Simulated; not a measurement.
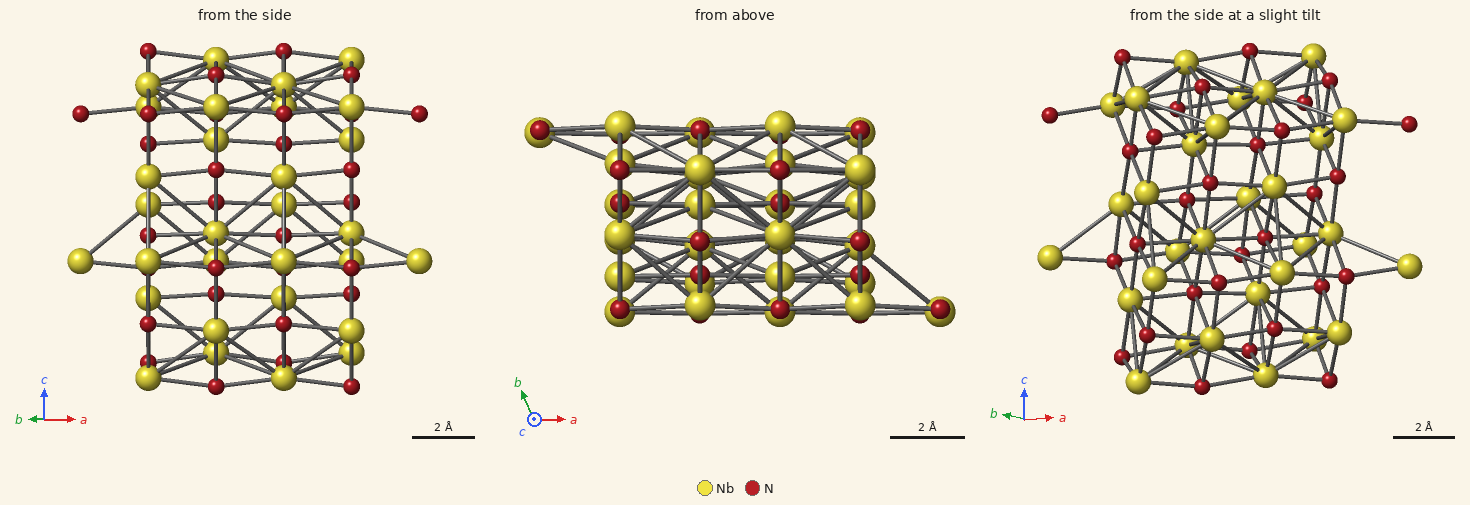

A ball-and-stick picture of a periodic slab, seen from the side, from above and from the side at a slight tilt. The surface normal points up in side views; the vacuum is left out. 2×1 cells are drawn in the plane, with atoms at the edges repeated.

The cell holds 12 Nb, 12 N. The slab was cut from bulk NbN (Fm-3m).

Which elements lie outermost on each side?

The top face ends in N and Nb, the bottom face in N and Nb. The two faces are alike.

What is the slab's thickness, atom centre to atom centre?

About 11 Å from the lowest to the highest atom.

Name the atomic layers in order from the top face down.

Twelve planes: NbN / NbN / NbN / NbN / NbN / NbN / NbN / NbN / NbN / NbN / NbN / NbN.

Along which plane was the crystal cut?

(2 1 0).

Theory: DFT PBEsol, scalar-relativistic, plane waves, PAW. Numerical settings: a 420 eV plane-wave basis, k-points on a 9×7×1 grid, Gaussian smearing of 0.1 eV, no spin polarisation.

Work functions?

3.52 eV on both faces.

The initial geometry was a structure based on an entry of the Crystallography Open Database, from which, or from its relaxed cell, a slab was cut. The atoms were relaxed in a fixed cell with DFT PBEsol, scalar-relativistic, plane waves, PAW.

Timing: the PBEsol relaxation behind this (24 atoms in its input) took 11 min of wall time on 2 threads of AMD EPYC 9R45 (Zen 5), with a peak memory of 2.3 GiB. The command was `dft run input.yaml --threads 2 --pin off --max-ram 5120MiB --backend cpu --events-out ev --progress --plain --runs-dir out`. The host was shared, and the program was a development build.
